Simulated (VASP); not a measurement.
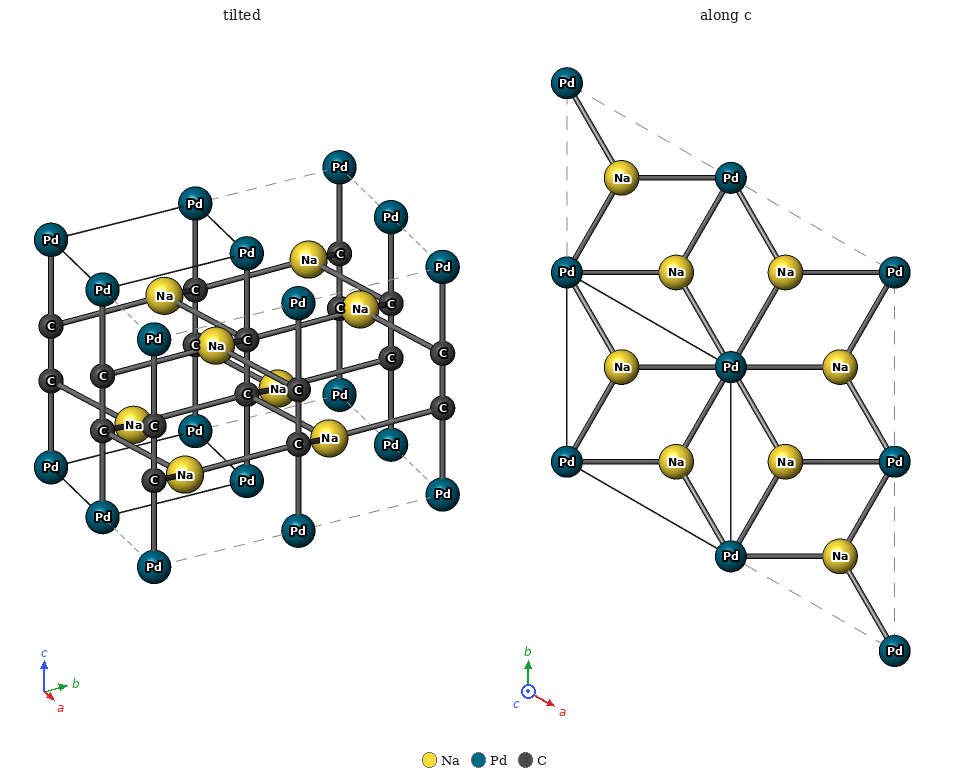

Ball-and-stick drawing of the structure, looking slightly off an axis and along the c axis. The drawing covers 2×2×1 cells, and the solid lines enclose one conventional unit cell. Cell: a = 4.526 Å, b = 4.526 Å, c = 5.244 Å, α = 90.00°, β = 90.00°, γ = 120.00°.

What structure is drawn here?

- It has the composition Na2PdC2.
- The structure has P-3m1 (No. 164) symmetry and a primitive hexagonal lattice.
- It has 5 atoms to the cell (2 Na, 1 Pd, 2 C).
- The coordination, counted out to bonding distance, is Na 3, Pd 2 and C 5.

The initial geometry was a structure listed in the Materials Project. The cell was then strained or its atoms displaced on purpose. A calculation with VASP used it as input.

At this level of theory the run's own cell isn't at rest (force components up to 0.7 eV/Å), so its distances can differ from those at equilibrium, the more so the softer the solid.

Time and hardware: the PBE single point behind this (5 atoms in its input) took 73 s of wall time on one MPI rank of Intel Xeon Platinum 8488C. The command was `mpirun -np 1 vasp_std`. The host was shared, so the time is rough.
